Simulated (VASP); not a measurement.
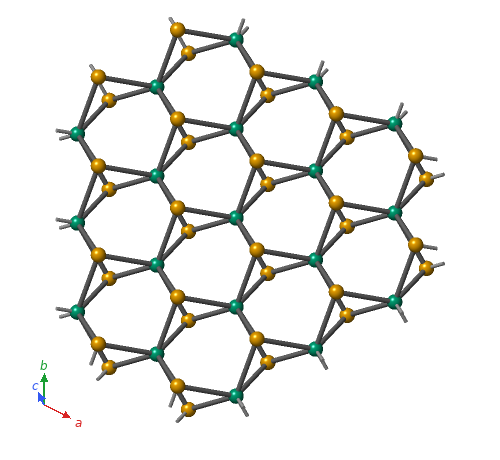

The picture shows a finite piece of the underlying net of a crystal structure, nodes on the atoms' positions. Nodes are coloured by topological kind. One layer is drawn. Edges to nodes outside the piece are drawn as stubs.

Classify the net: periodicity, connectivity, name.

A binodal (3,6)-connected, two-periodic (layers) net. It is the net of the trigonal-prismatic layers of 2H-MoS2.

Give point symbol and coordination sequence of each kind of node.

3-connected node: 4^3, sequence 3, 13, 9, 24, 15, 36; 6-connected node: 4^3.6^12, sequence 6, 6, 18, 12, 30, 18.

Origin of the net. System MoS₂ (space group P-3m1, No. 164); source of the atomic positions: a cell listed in the Materials Project, as set up for an electronic-structure calculation. Bonds are taken as Mo–S below 2.7 Å; no other contact counts. Atoms with one bond or none are removed and atoms with two bonds are replaced by edges, until no such atom is left. S is a 3-connected node; Mo is a 6-connected node, in the ratio 2:1.

The PBE single point behind this (6 atoms in its input) took 2.7 min on one MPI rank of Intel Xeon Platinum 8488C (Sapphire Rapids). Command: `mpirun -np 1 vasp_std > vasp.out`. The host was shared with other jobs.
